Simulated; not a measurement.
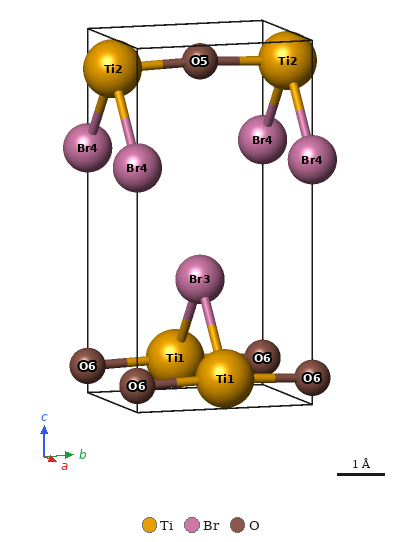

The structure as given in the input (ball-and-stick view of the cell of the calculation, seen slightly off an axis; atoms are numbered from 1 in the order of the input).

**TiBrO: geometry relaxation (part 1 of 3)**

TiBrO (6 atoms in the cell), computed with DFT PBEsol, scalar-relativistic, plane waves, PAW, no spin polarisation.

The structure derives from an entry of the Crystallography Open Database. Figures and captions count atoms from 1; the log counts them from 0 in places.

**Log**
```
Engine: dft, aarch64-unknown-linux-gnu
Pseudopotentials: kind: paw
Pseudopotential: Ti, paw, valence charge 12, recommended cutoff 420 eV (normal), Ti.paw
Pseudopotential: Br, paw, valence charge 7, recommended cutoff 420 eV (normal), Br.paw
Pseudopotential: O, paw, valence charge 6, recommended cutoff 420 eV (normal), O.paw
Functional definition: PBEsol
  exchange = pbesol_x
  correlation = pbesol_c
Crystal: 6 atoms, lattice volume = 105.995 Å³
Basis set: ecut = 420 eV, 2089 PW (Γ), exchange–correlation on 48×54×108 points (8 copies of the dense FFT grid, shifted against one another)
Bands: 31, of which v1, the nominal top of the filled ones, is band 25 counted from 1 (24 counted from 0)
Symmetry: 8 space group operations
Space group: Pmmn (ITA 59), of the structure as read, at distance tolerance 4.7e-5 Å
k-points: 108 of 400
Non-local potential: Ti, projectors of the file, l = 0: 3, l = 1: 2, l = 2: 3, l = 3: 1
Non-local potential: Br, projectors of the file, l = 0: 2, l = 1: 2, l = 2: 2
Non-local potential: O, projectors of the file, l = 0: 2, l = 1: 2, l = 2: 1
PAW form: soft (Blöchl's): semilocal exchange-correlation on the pseudo side does not see the compensation charge
PAW frozen core: Ti, regenerated for the run's functional, and the local potential with it (the file was generated under x = pbe(κ = 0.804, μ = 0.2195149727645171), c = pbe(β = 0.06672455060314922))
PAW frozen core: Br, regenerated for the run's functional, and the local potential with it (the file was generated under x = pbe(κ = 0.804, μ = 0.2195149727645171), c = pbe(β = 0.06672455060314922))
PAW frozen core: O, regenerated for the run's functional, and the local potential with it (the file was generated under x = pbe(κ = 0.804, μ = 0.2195149727645171), c = pbe(β = 0.06672455060314922))
PAW one-centre angular grid: Ti, 590 points (default); XC on 64 Gauss nodes
PAW one-centre angular grid: Br, 110 points (default); XC on 64 Gauss nodes
PAW one-centre angular grid: O, 110 points (default); XC on 64 Gauss nodes
Initial density: superposition of atomic densities (neutral atoms: chi_scale 0, normalization atom), corrected by the library's trained network
Initial wavefunctions: pseudopotential atomic-orbital guess
Functional: x = pbesol(κ = 0.804, μ = 0.12345679012345678), c = pbesol(β = 0.046)
SCF iter   1: F=—  HF=-11550.569629 eV  |F-HF|=—  |Δ(HF+E_count)|=         —  Δρ=1.13e-2  dr2=1.13e-1  ethr=1.77e-3  ⟨swp⟩=6.6  Hψ=15336  notcnv=0
preconditioner: auto → LDOS  [metal: Δε(μ)=0.007 eV  Ē_g=8.824 eV  σ=0.100 eV  W_gap=0.04  n_scr=22 (ndim 8)  ℏωp=21.0 eV  f_vac=0.061  D(μ)=3.52/eV (n_scr^D=26)  β→1.0]
SCF iter   2: F=—  HF=-11550.551371 eV  |F-HF|=—  |Δ(HF+E_count)|=   1.83e-2  Δρ=7.07e-3  dr2=3.61e-2  ethr=2.26e-4  ⟨swp⟩=3.7  Hψ=8399  notcnv=0  defer=87
SCF iter   3: F=—  HF=-11550.540657 eV  |F-HF|=—  |Δ(HF+E_count)|=   1.07e-2  Δρ=7.43e-4  dr2=9.69e-4  ethr=7.22e-5  ⟨swp⟩=2.2  Hψ=5748  notcnv=0  defer=87
SCF iter   4: F=—  HF=-11550.540488 eV  |F-HF|=—  |Δ(HF+E_count)|=   1.69e-4  Δρ=2.35e-4  dr2=1.12e-4  ethr=1.94e-6  ⟨swp⟩=3.0  Hψ=5370  notcnv=0  defer=87
SCF iter   5: F=—  HF=-11550.540470 eV  |F-HF|=—  |Δ(HF+E_count)|=   1.80e-5  Δρ=6.34e-5  dr2=1.93e-6  ethr=2.24e-7  ⟨swp⟩=2.3  Hψ=5003  notcnv=0  defer=87
SCF iter   6: F=—  HF=-11550.540364 eV  |F-HF|=—  |Δ(HF+E_count)|=   1.06e-4  Δρ=1.49e-5  dr2=2.51e-7  ethr=3.85e-9  ⟨swp⟩=3.3  Hψ=6843  notcnv=0  defer=87
SCF iter   7: F=-11550.540365 eV  HF=-11550.540365 eV  |F-HF|=2.55e-9  |Δ(HF+E_count)|=   1.67e-7  Δρ=4.16e-6  dr2=1.53e-8  ethr=2.00e-10  ⟨swp⟩=9.3  Hψ=14224  notcnv=0
the search or the solves at the SCF's close seem to have found levels that the self-consistency loop had missed (the run counts 1). By its estimate they hold under 1e-12 electrons; where the run keeps them, the occupations were computed again with them
SCF 1 converged in 7 iterations: F = -11550.540365 eV  dr2 = 1.53e-8
  greatest PAW one-centre occupation: 0.999 electrons in one spin orbital (limit 2), on the Ti atom at site 1 (counted from 0), in its partial waves of l = 0
relax step   1: F+E_penalty+E_count = -11550.54036466 eV  Δ(F+E_penalty+E_count) = +0.000e0 eV  max|allowed force component| = 2.016e-1 eV/Å  Δτ_max = 0.0000 Å  P = -1.659 GPa  Ω = 105.995 Å³  (7 SCF iters, dr2 threshold 1.00e-7 eV, accepted)
Crystal: 6 atoms, lattice volume = 107.599 Å³
Basis set: ecut = 420 eV, 2113 PW (Γ), exchange–correlation on 48×54×108 points (8 copies of the dense FFT grid, shifted against one another)
Initial density: handed on by an earlier stage of this run
Initial wavefunctions: those handed on with the density
iter 1 solved again at ethr=2.29e-5 eV; its pass at ethr=3.10e-3 eV (dr2=1.14e-2 eV) is discarded
SCF iter   1: F=—  HF=-11550.550882 eV  |F-HF|=—  |Δ(HF+E_count)|=         —  Δρ=3.70e-3  dr2=1.10e-2  ethr=2.29e-5  ⟨swp⟩=2.0  Hψ=20692  notcnv=0
preconditioner: auto → LDOS  [metal: Δε(μ)=0.016 eV  Ē_g=8.978 eV  σ=0.100 eV  W_gap=0.09  n_scr=22 (ndim 8)  ℏωp=20.9 eV  f_vac=0.095  D(μ)=3.29/eV (n_scr^D=22)  β→1.0]
SCF iter   2: F=—  HF=-11550.551128 eV  |F-HF|=—  |Δ(HF+E_count)|=   2.47e-4  Δρ=1.82e-3  dr2=8.46e-3  ethr=2.19e-5  ⟨swp⟩=2.1  Hψ=5846  notcnv=0
SCF iter   3: F=—  HF=-11550.548761 eV  |F-HF|=—  |Δ(HF+E_count)|=   2.37e-3  Δρ=4.12e-4  dr2=4.31e-4  ethr=1.69e-5  ⟨swp⟩=2.1  Hψ=4959  notcnv=0
SCF iter   4: F=—  HF=-11550.548583 eV  |F-HF|=—  |Δ(HF+E_count)|=   1.78e-4  Δρ=9.96e-5  dr2=8.90e-6  ethr=8.63e-7  ⟨swp⟩=2.6  Hψ=4895  notcnv=0
SCF iter   5: F=-11550.548582 eV  HF=-11550.548582 eV  |F-HF|=1.84e-8  |Δ(HF+E_count)|=   1.51e-6  Δρ=2.41e-5  dr2=4.32e-7  ethr=1.20e-9  ⟨swp⟩=6.5  Hψ=19150  notcnv=0
SCF 2 converged in 5 iterations: F = -11550.548582 eV  dr2 = 4.32e-7
relax step   2: F+E_penalty+E_count = -11550.54858152 eV  Δ(F+E_penalty+E_count) = -8.217e-3 eV  max|allowed force component| = 2.266e-1 eV/Å  Δτ_max = 0.0982 Å  P = +0.158 GPa  Ω = 107.599 Å³  energy of the carried Pulay correction = -2.447e-3 eV  (5 SCF iters, dr2 threshold 6.00e-7 eV, accepted)
Crystal: 6 atoms, lattice volume = 106.867 Å³
Basis set: ecut = 420 eV, 2109 PW (Γ), exchange–correlation on 48×54×108 points (8 copies of the dense FFT grid, shifted against one another)
iter 1 solved again at ethr=2.60e-6 eV; its pass at ethr=3.10e-3 eV (dr2=1.30e-3 eV) is discarded
SCF iter   1: F=—  HF=-11550.556297 eV  |F-HF|=—  |Δ(HF+E_count)|=         —  Δρ=9.60e-4  dr2=1.09e-3  ethr=2.60e-6  ⟨swp⟩=3.0  Hψ=20045  notcnv=0
preconditioner: auto → LDOS  [metal: Δε(μ)=0.003 eV  Ē_g=8.984 eV  σ=0.100 eV  W_gap=0.02  n_scr=22 (ndim 8)  ℏωp=20.9 eV  f_vac=0.079  D(μ)=3.41/eV (n_scr^D=22)  β→1.0]
SCF iter   2: F=—  HF=-11550.556314 eV  |F-HF|=—  |Δ(HF+E_count)|=   1.67e-5  Δρ=5.36e-4  dr2=8.81e-4  ethr=2.17e-6  ⟨swp⟩=2.1  Hψ=4991  notcnv=0
SCF iter   3: F=—  HF=-11550.556099 eV  |F-HF|=—  |Δ(HF+E_count)|=   2.14e-4  Δρ=1.12e-4  dr2=3.00e-5  ethr=1.76e-6  ⟨swp⟩=2.2  Hψ=4869  notcnv=0
SCF iter   4: F=—  HF=-11550.556023 eV  |F-HF|=—  |Δ(HF+E_count)|=   7.64e-5  Δρ=2.51e-5  dr2=5.12e-7  ethr=1.20e-9  ⟨swp⟩=6.2  Hψ=18450  notcnv=0
SCF iter   5: F=-11550.556023 eV  HF=-11550.556023 eV  |F-HF|=2.61e-8  |Δ(HF+E_count)|=   1.86e-8  Δρ=7.77e-6  dr2=6.62e-8  ethr=1.02e-9  ⟨swp⟩=3.0  Hψ=12602  notcnv=0
SCF 3 converged in 5 iterations: F = -11550.556023 eV  dr2 = 6.62e-8
relax step   3: F+E_penalty+E_count = -11550.55602294 eV  Δ(F+E_penalty+E_count) = -7.441e-3 eV  max|allowed force component| = 4.794e-2 eV/Å  Δτ_max = 0.0272 Å  P = +0.179 GPa  Ω = 106.867 Å³  energy of the carried Pulay correction = -1.334e-3 eV  (5 SCF iters, dr2 threshold 6.00e-7 eV, accepted)
Crystal: 6 atoms, lattice volume = 107.279 Å³
iter 1 solved again at ethr=2.12e-6 eV; its pass at ethr=3.10e-3 eV (dr2=1.06e-3 eV) is discarded
SCF iter   1: F=—  HF=-11550.556144 eV  |F-HF|=—  |Δ(HF+E_count)|=         —  Δρ=4.71e-4  dr2=1.01e-3  ethr=2.12e-6  ⟨swp⟩=2.0  Hψ=17950  notcnv=0
preconditioner: auto → LDOS  [metal: Δε(μ)=0.004 eV  Ē_g=8.985 eV  σ=0.100 eV  W_gap=0.02  n_scr=22 (ndim 8)  ℏωp=20.9 eV  f_vac=0.083  D(μ)=3.52/eV (n_scr^D=22)  β→1.0]
SCF iter   2: F=—  HF=-11550.556126 eV  |F-HF|=—  |Δ(HF+E_count)|=   1.87e-5  Δρ=4.05e-4  dr2=6.46e-4  ethr=2.01e-6  ⟨swp⟩=2.1  Hψ=4979  notcnv=0
SCF iter   3: F=—  HF=-11550.555964 eV  |F-HF|=—  |Δ(HF+E_count)|=   1.62e-4  Δρ=6.90e-5  dr2=4.73e-6  ethr=1.29e-6  ⟨swp⟩=2.2  Hψ=4335  notcnv=0
SCF iter   4: F=—  HF=-11550.555904 eV  |F-HF|=—  |Δ(HF+E_count)|=   5.96e-5  Δρ=1.94e-5  dr2=4.28e-7  ethr=9.46e-9  ⟨swp⟩=3.1  Hψ=5615  notcnv=0
SCF iter   5: F=-11550.555904 eV  HF=-11550.555904 eV  |F-HF|=4.25e-9  |Δ(HF+E_count)|=   2.62e-8  Δρ=4.79e-6  dr2=1.90e-8  ethr=2.87e-10  ⟨swp⟩=6.7  Hψ=15700  notcnv=0
SCF 4 converged in 5 iterations: F = -11550.555904 eV  dr2 = 1.90e-8
relax step   4: F+E_penalty+E_count = -11550.55590388 eV  Δ(F+E_penalty+E_count) = +1.191e-4 eV  max|allowed force component| = 3.909e-2 eV/Å  Δτ_max = 0.0057 Å  P = +0.029 GPa  Ω = 107.279 Å³  energy of the carried Pulay correction = -1.962e-3 eV  (5 SCF iters, dr2 threshold 1.44e-7 eV, accepted)
Crystal: 6 atoms, lattice volume = 107.573 Å³
iter 1 solved again at ethr=1.48e-6 eV; its pass at ethr=3.10e-3 eV (dr2=7.40e-4 eV) is discarded
SCF iter   1: F=—  HF=-11550.556237 eV  |F-HF|=—  |Δ(HF+E_count)|=         —  Δρ=8.80e-4  dr2=6.77e-4  ethr=1.48e-6  ⟨swp⟩=2.7  Hψ=19062  notcnv=0
preconditioner: auto → LDOS  [metal: Δε(μ)=0.004 eV  Ē_g=8.984 eV  σ=0.100 eV  W_gap=0.02  n_scr=22 (ndim 8)  ℏωp=20.9 eV  f_vac=0.085  D(μ)=3.99/eV (n_scr^D=38)  β→1.0]
SCF iter   2: F=—  HF=-11550.556211 eV  |F-HF|=—  |Δ(HF+E_count)|=   2.67e-5  Δρ=4.97e-4  dr2=4.88e-4  ethr=1.35e-6  ⟨swp⟩=2.1  Hψ=5862  notcnv=0
SCF iter   3: F=—  HF=-11550.556056 eV  |F-HF|=—  |Δ(HF+E_count)|=   1.55e-4  Δρ=8.28e-5  dr2=1.31e-5  ethr=9.76e-7  ⟨swp⟩=2.2  Hψ=5757  notcnv=0
SCF iter   4: F=—  HF=-11550.556014 eV  |F-HF|=—  |Δ(HF+E_count)|=   4.21e-5  Δρ=1.99e-5  dr2=2.70e-7  ethr=2.62e-8  ⟨swp⟩=2.8  Hψ=5164  notcnv=0
SCF iter   5: F=-11550.556014 eV  HF=-11550.556014 eV  |F-HF|=8.73e-11  |Δ(HF+E_count)|=   9.19e-9  Δρ=4.64e-6  dr2=2.05e-8  ethr=1.91e-10  ⟨swp⟩=6.5  Hψ=15329  notcnv=0
SCF 5 converged in 5 iterations: F = -11550.556014 eV  dr2 = 2.05e-8
relax step   5: F+E_penalty+E_count = -11550.55601361 eV  Δ(F+E_penalty+E_count) = -1.097e-4 eV  max|allowed force component| = 1.632e-2 eV/Å  Δτ_max = 0.0067 Å  P = +0.001 GPa  Ω = 107.573 Å³  energy of the carried Pulay correction = -2.408e-3 eV  (5 SCF iters, dr2 threshold 9.55e-8 eV, accepted)
Crystal: 6 atoms, lattice volume = 107.695 Å³
Basis set: ecut = 420 eV, 2117 PW (Γ), exchange–correlation on 48×54×108 points (8 copies of the dense FFT grid, shifted against one another)
iter 1 solved again at ethr=2.99e-7 eV; its pass at ethr=3.10e-3 eV (dr2=1.49e-4 eV) is discarded
SCF iter   1: F=—  HF=-11550.555979 eV  |F-HF|=—  |Δ(HF+E_count)|=         —  Δρ=4.36e-4  dr2=1.41e-4  ethr=2.99e-7  ⟨swp⟩=2.5  Hψ=18301  notcnv=0
preconditioner: auto → LDOS  [metal: Δε(μ)=0.002 eV  Ē_g=8.986 eV  σ=0.100 eV  W_gap=0.01  n_scr=22 (ndim 8)  ℏωp=20.9 eV  f_vac=0.086  D(μ)=4.13/eV (n_scr^D=38)  β→1.0]
SCF iter   2: F=—  HF=-11550.555973 eV  |F-HF|=—  |Δ(HF+E_count)|=   5.58e-6  Δρ=2.49e-4  dr2=9.79e-5  ethr=2.82e-7  ⟨swp⟩=2.0  Hψ=5906  notcnv=0
SCF iter   3: F=—  HF=-11550.555918 eV  |F-HF|=—  |Δ(HF+E_count)|=   5.58e-5  Δρ=3.92e-5  dr2=2.58e-6  ethr=1.96e-7  ⟨swp⟩=2.1  Hψ=5729  notcnv=0
SCF iter   4: F=—  HF=-11550.555910 eV  |F-HF|=—  |Δ(HF+E_count)|=   8.01e-6  Δρ=9.48e-6  dr2=9.87e-8  ethr=5.17e-9  ⟨swp⟩=3.0  Hψ=5535  notcnv=0
SCF iter   5: F=-11550.555910 eV  HF=-11550.555910 eV  |F-HF|=1.29e-9  |Δ(HF+E_count)|=   4.67e-9  Δρ=2.61e-6  dr2=4.97e-9  ethr=3.33e-11  ⟨swp⟩=5.8  Hψ=13673  notcnv=0
SCF 6 converged in 5 iterations: F = -11550.555910 eV  dr2 = 4.97e-9
relax step   6: F+E_penalty+E_count = -11550.55590956 eV  Δ(F+E_penalty+E_count) = +1.040e-4 eV  max|allowed force component| = 5.413e-3 eV/Å  Δτ_max = 0.0034 Å  P = -0.005 GPa  Ω = 107.695 Å³  energy of the carried Pulay correction = -2.593e-3 eV  (5 SCF iters, dr2 threshold 1.67e-8 eV, accepted)
Crystal: 6 atoms, lattice volume = 107.718 Å³
iter 1 solved again at ethr=1.50e-7 eV; its pass at ethr=3.10e-3 eV (dr2=7.49e-5 eV) is discarded
SCF iter   1: F=—  HF=-11550.555907 eV  |F-HF|=—  |Δ(HF+E_count)|=         —  Δρ=3.04e-4  dr2=7.53e-5  ethr=1.50e-7  ⟨swp⟩=3.1  Hψ=18904  notcnv=0
preconditioner: auto → LDOS  [metal: Δε(μ)=0.005 eV  Ē_g=8.978 eV  σ=0.100 eV  W_gap=0.03  n_scr=22 (ndim 8)  ℏωp=20.9 eV  f_vac=0.086  D(μ)=4.19/eV (n_scr^D=38)  β→1.0]
SCF iter   2: F=—  HF=-11550.555874 eV  |F-HF|=—  |Δ(HF+E_count)|=   3.29e-5  Δρ=1.65e-4  dr2=2.17e-5  ethr=1.50e-7  ⟨swp⟩=2.4  Hψ=5873  notcnv=0
SCF iter   3: F=—  HF=-11550.555865 eV  |F-HF|=—  |Δ(HF+E_count)|=   9.53e-6  Δρ=3.07e-5  dr2=1.09e-6  ethr=4.34e-8  ⟨swp⟩=2.5  Hψ=5936  notcnv=0
SCF iter   4: F=—  HF=-11550.555862 eV  |F-HF|=—  |Δ(HF+E_count)|=   2.50e-6  Δρ=7.73e-6  dr2=1.24e-7  ethr=2.18e-9  ⟨swp⟩=2.8  Hψ=6094  notcnv=0
SCF iter   5: F=—  HF=-11550.555862 eV  |F-HF|=—  |Δ(HF+E_count)|=   7.41e-9  Δρ=3.35e-6  dr2=1.60e-8  ethr=2.49e-10  ⟨swp⟩=2.2  Hψ=4645  notcnv=0
SCF iter   6: F=-11550.555862 eV  HF=-11550.555862 eV  |F-HF|=5.02e-10  |Δ(HF+E_count)|=   3.69e-9  Δρ=1.02e-6  dr2=1.02e-9  ethr=3.66e-12  ⟨swp⟩=3.9  Hψ=15650  notcnv=0
SCF 7 converged in 6 iterations: F = -11550.555862 eV  dr2 = 1.02e-9
relax step   7: F+E_penalty+E_count = -11550.55586239 eV  Δ(F+E_penalty+E_count) = +4.717e-5 eV  max|allowed force component| = 1.503e-2 eV/Å  Δτ_max = 0.0021 Å  P = -0.040 GPa  Ω = 107.718 Å³  energy of the carried Pulay correction = -2.627e-3 eV  (6 SCF iters, dr2 threshold 1.83e-9 eV, rejected (line search))
Crystal: 6 atoms, lattice volume = 107.697 Å³
iter 1 solved again at ethr=4.30e-8 eV; its pass at ethr=3.10e-3 eV (dr2=2.15e-5 eV) is discarded
```

Timing: the PBEsol cell relaxation behind this (6 atoms in its input) took 2.2 min of wall time on 2 threads of Arm Neoverse V2, with a peak memory of 0.58 GiB. Launch command: `dft run input.yaml --threads 2 --pin off --max-ram 5120MiB --backend cpu --events-out ev --progress --plain --runs-dir out`. The host was shared, and the program was a development build.
